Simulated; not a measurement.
**A series of single points on InGaP2**

System: InGaP2 (Cm, 4 atoms in the cell).
Method: DFT r2SCAN, scalar-relativistic, plane waves, PAW, no spin polarisation.

The 6 runs differ only in the geometry, by a strain of the cell at fixed fractional positions. Against run 4, the strain is εyy = η. The structure derives from a Materials Project entry.

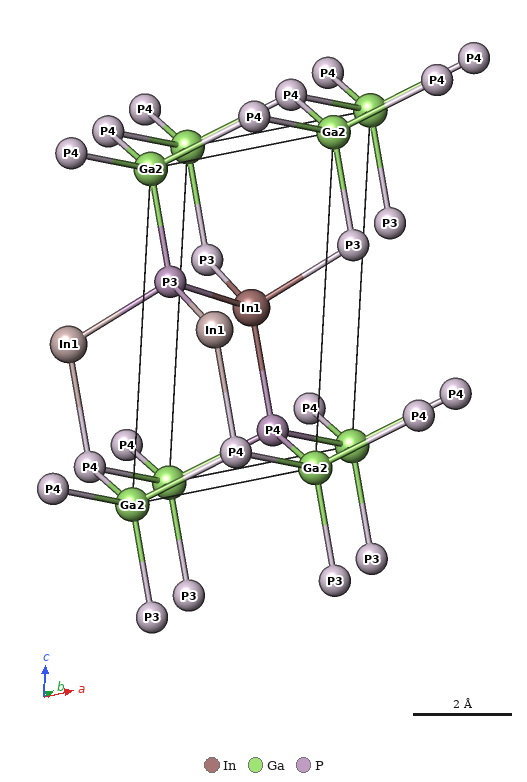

Figure 1. The structure of run 4 (ball-and-stick view of the reduced cell, seen slightly off an axis; neighbours outside the cell are drawn fainter; atoms are numbered from 1 in the order of the input).

**Input of run 4**
```yaml
crystal:
  lattice:
    - [2.0068946197, 1.1702679604, 6.5882293306]
    - [-2.0068946197, 1.1702679604, 6.5882293306]
    - [0.0, -2.3405359208, 6.5882293306]
  atoms:
    - { symbol: In, position: [0.5006061732, 0.5006061732, 0.5006061732] }
    - { symbol: Ga, position: [0.0002391301, 0.0002391301, 0.0002391301] }
    - { symbol: P, position: [0.1193019153, 0.1193019153, 0.1193019153] }
    - { symbol: P, position: [0.6298517815, 0.6298517815, 0.6298517815] }
basis:
  ecutwfc: 500
kpoints:
  mp_grid: { grid: [12, 12, 12] }
hamiltonian:
  xc: r2scan
scf:
  occupations: { method: gaussian, width: 0.05 }
output:
  forces: true
  stress: true
  eigenvalues: true
```

Command:
```bash
dft run input.yaml --threads 1 --pin off --max-ram 2560MiB --backend cpu --events-out ev --progress --plain --runs-dir out
```

Run 5 differs from it as follows:
```diff
-    - [2.0068946197, 1.1702679604, 6.5882293306]
-    - [-2.0068946197, 1.1702679604, 6.5882293306]
-    - [0.0, -2.3405359208, 6.5882293306]
+    - [2.0068946197, 1.1934415834, 6.5882293306]
+    - [-2.0068946197, 1.1934415834, 6.5882293306]
+    - [0.0, -2.3868831668, 6.5882293306]
```

**Results, with one run withheld**

| run | strain parameter η (%) | free energy per atom, from the lowest run given (meV) | pressure (GPa) | gap on the mesh (eV) |
| --- | --- | --- | --- | --- |
| 1 | −4.9505 | 19.62 | 3.52 | 1.22 |
| 2 | −3.9604 | 10.22 | 2.54 | 1.19 |
| 3 | −2.9703 | 3.77 | 1.62 | 1.16 |
| 4 | 0.0000 | 0.00 | −0.73 | 1.00 |
| 5 | 1.9802 | ? | ? | ? |
| 6 | 2.9703 | 15.59 | −2.59 | 0.76 |

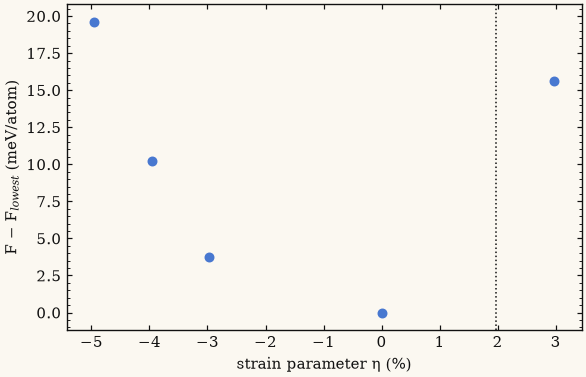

Figure 2. Free energy per atom of the runs given; the dotted line marks run 5.

What should run 5 give?

A cubic polynomial in the coordinate, fitted to the 5 runs given, misses them by at most 0.01 meV per atom. With x = η + 1.7822, it reads F = −0.39908 − 1.9422 x + 1.2753 x² − 0.033392 x³ (meV per atom). At run 5 it gives 8.57 meV per atom, and the run itself gives 8.53. The fit has its minimum at η = −0.9965 %. The gap on the mesh goes, without turning, from 1.22 eV in run 1 to 0.76 eV in run 6; run 5 has 0.84 eV. These are gaps of this functional on this mesh, which can miss the band edges; they aren't the measured gap.

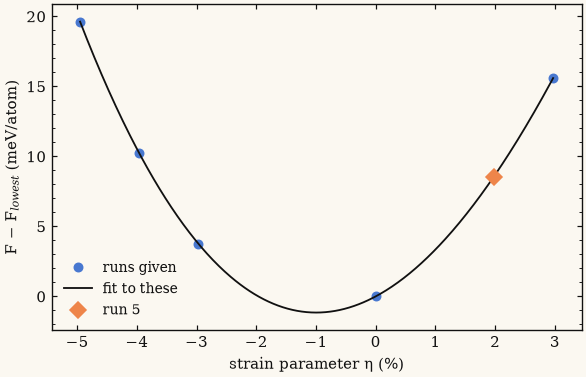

Figure 3. The fit and the withheld run.

**Output, shortened to warnings, some set-up lines, iterations and results (run 5)**
```
Basis set: ecut = 500 eV, 2435 PW (Γ), FFT grids on a1−a2, a1−a3, a1, exchange–correlation on 120×120×216 points (64 copies of the dense FFT grid, shifted against one another)
Symmetry: 2 space group operations
k-points: 476 of 1728 (time reversal used)
Initial density: superposition of atomic densities (neutral atoms: chi_scale 0, normalization atom), corrected by the library's trained network
[...]
SCF iter   1: F=—  HF=-10922.007870 eV  |F-HF|=—  |Δ(HF+E_count)|=         —  Δρ=7.70e-3  dr2=3.93e-2  dr2_τ=1.66e-2  ethr=1.77e-3  ⟨swp⟩=6.3  Hψ=55548  notcnv=0
SCF iter   2: F=—  HF=-10922.019103 eV  |F-HF|=—  |Δ(HF+E_count)|=   1.12e-2  Δρ=2.32e-3  dr2=3.73e-3  dr2_τ=1.98e-4  ethr=1.09e-4  ⟨swp⟩=2.4  Hψ=25172  notcnv=0
SCF iter   3: F=—  HF=-10922.018642 eV  |F-HF|=—  |Δ(HF+E_count)|=   4.61e-4  Δρ=1.63e-3  dr2=1.41e-3  dr2_τ=2.79e-5  ethr=1.04e-5  ⟨swp⟩=2.0  Hψ=18721  notcnv=0
SCF iter   4: F=—  HF=-10922.018751 eV  |F-HF|=—  |Δ(HF+E_count)|=   1.09e-4  Δρ=3.49e-4  dr2=1.14e-4  dr2_τ=3.68e-6  ethr=3.93e-6  ⟨swp⟩=2.5  Hψ=19136  notcnv=0
SCF iter   5: F=—  HF=-10922.018776 eV  |F-HF|=—  |Δ(HF+E_count)|=   2.52e-5  Δρ=7.51e-5  dr2=6.96e-6  dr2_τ=3.47e-7  ethr=3.17e-7  ⟨swp⟩=2.9  Hψ=19741  notcnv=0
SCF iter   6: F=—  HF=-10922.018780 eV  |F-HF|=—  |Δ(HF+E_count)|=   4.18e-6  Δρ=1.80e-5  dr2=6.20e-7  dr2_τ=1.86e-8  ethr=1.93e-8  ⟨swp⟩=2.2  Hψ=16393  notcnv=0
SCF iter   7: F=-10922.018781 eV  HF=-10922.018781 eV  |F-HF|=6.79e-9  |Δ(HF+E_count)|=   1.65e-7  Δρ=5.38e-6  dr2=3.20e-8  dr2_τ=2.18e-9  ethr=2.78e-10  ⟨swp⟩=8.3  Hψ=56968  …
SCF 1 converged in 7 iterations: F = -10922.018781 eV  dr2 = 3.20e-8
SCF converged after 7 iterations
Free energy (F): -10922.018781 eV
Harris-Foulkes:  -10922.018781 eV  (|F-HF|=6.79e-9)
Internal energy: -10922.018781 eV  (E = F + TS)
E sigma→0 (E₀):  -10922.018781 eV
Fermi energy:    6.912118 eV
--- Per-component energies (eV) ---
  E_band       = -144.767989
  E_kinetic    = 496.097186
  E_local      = -3672.046737  (includes V_loc(G=0)·N_el)
  E_nonlocal   = 862.134866
  E_hartree    = 1601.852889
  E_xc         = -378.579605
  E_vxc        = -294.115754  (∫ρ·V_xc dr)
  E_paw        = -7341.847020  (= ΣΔE_a)
  E_vpaw       = -756.718954  (= ΣTr[D̂ρ^β])
  E_aug_tail   = -0.000032  (compensation charges beyond the density's cutoff)
  E_vtau       = 16.180406  (kinetic-family band-sum trace: ∫τ·v_τ [+ j·A + Jᵃ·Aᵃ] dr)
  E_ewald      = -2489.761118
  E_core_change = 0.130792  (= ΣΔE_core)
  E_smearing   = -0.000000  (= −TS)
  E_closure    = -0.000000  (closes the sum)
  Σ components = -10922.018781   (vs F -10922.018781, Δ=0.00e0)
--- Forces (eV/Å), atoms counted from 1 ---
  atom   1  In    -0.00000000    -0.19655850    -0.16683188
  atom   2  Ga    -0.00000000    -0.05375186    -0.06214130
  atom   3  P      0.00000000     0.19258786     0.15800278
  atom   4  P      0.00000000     0.05773230     0.07096080
  max |Σ_I F_I| component: 9.80e-6 eV/Å
--- Stress (GPa, compression-positive) ---
       -1.072514      -0.000000      -0.000000
       -0.000000      -4.308683      -0.549029
       -0.000000      -0.549029      -0.682414
  P = ⅓ Tr σ = -2.0212 GPa (-20.212 kbar)
```

Timing: 6 timed runs behind this (r2SCAN single point; inputs of 4 atoms) took 83 s to 1.7 min of wall time each (median 87 s), on one thread of Intel Xeon 6975P-C (Granite Rapids). The hosts were shared, and the program was a development build.
